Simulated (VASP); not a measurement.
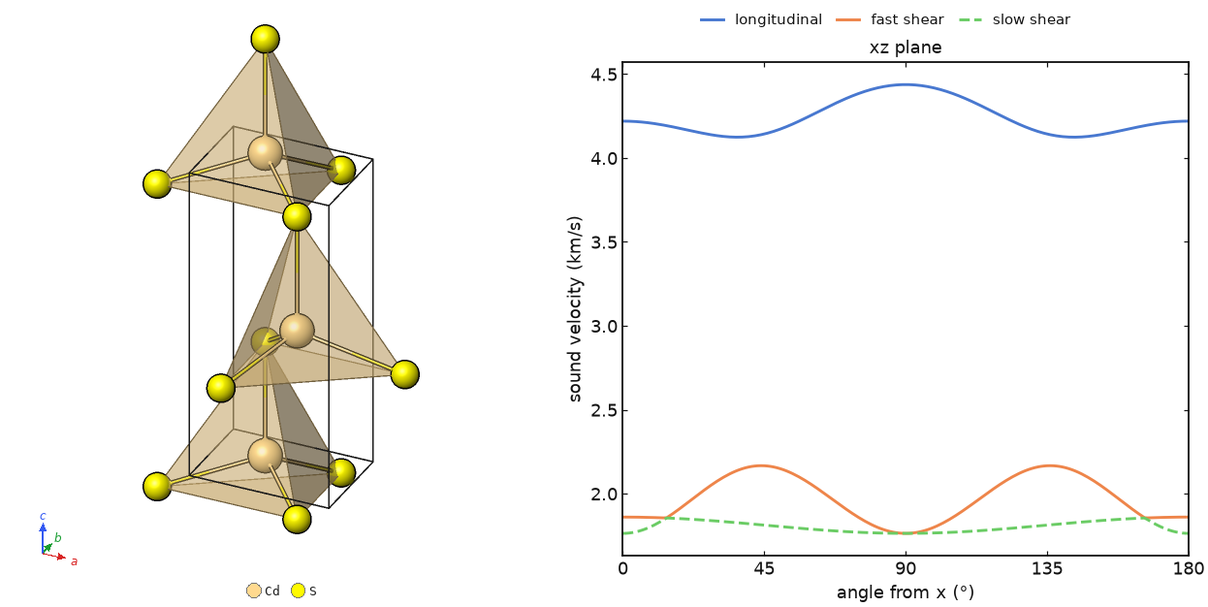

The picture above shows the sound velocities against the direction of travel in the xz plane, from the elastic constants and the density for CdS, space group P6_3mc (No. 186). The cell is drawn beside the plot.

Starting cell:
```yaml
crystal:
  lattice:
    - [4.13342, 0.00000, 0.00000]
    - [-2.06671, 3.57965, 0.00000]
    - [0.00000, 0.00000, 6.72160]
  atoms:
    - { symbol: Cd, position: [0.66667, 0.33333, 0.49922] }
    - { symbol: Cd, position: [0.33333, 0.66667, 0.99922] }
    - { symbol: S, position: [0.66667, 0.33333, 0.87578] }
    - { symbol: S, position: [0.33333, 0.66667, 0.37578] }
```

How it was computed, with VASP 6.6.1: plane-wave DFT, no spin polarisation; elastic constants in Voigt order on the axes of the given cell. Level: PBEsol.

k mesh 5×5×3; occupations Fermi–Dirac; smearing width 0.05 eV; potentials VASP PAW PBE potentials, recommended; wave cutoff 600 eV; read at relaxed cell.

The cell shown is the relaxed one, at which the result was read.

**How fast does sound travel along the Cartesian axes?**

Along x the longitudinal wave runs at 4.22 km/s and the transverse ones at 1.86 and 1.76 km/s; along y the longitudinal wave runs at 4.22 km/s and the transverse ones at 1.86 and 1.76 km/s; along z the longitudinal wave runs at 4.44 km/s and the transverse ones at 1.76 and 1.76 km/s; along x + y they run at 4.22, 1.86 and 1.76 km/s (density 4.82 g/cm³).

The PBEsol elastic-constant run behind this (4 atoms in its input) took 18 min of wall time on one MPI rank of Intel Xeon Platinum 8259CL (Skylake/Cascade Lake). Launch command: `mpirun -np 1 vasp_std > vasp.out`. The host was shared with other jobs.
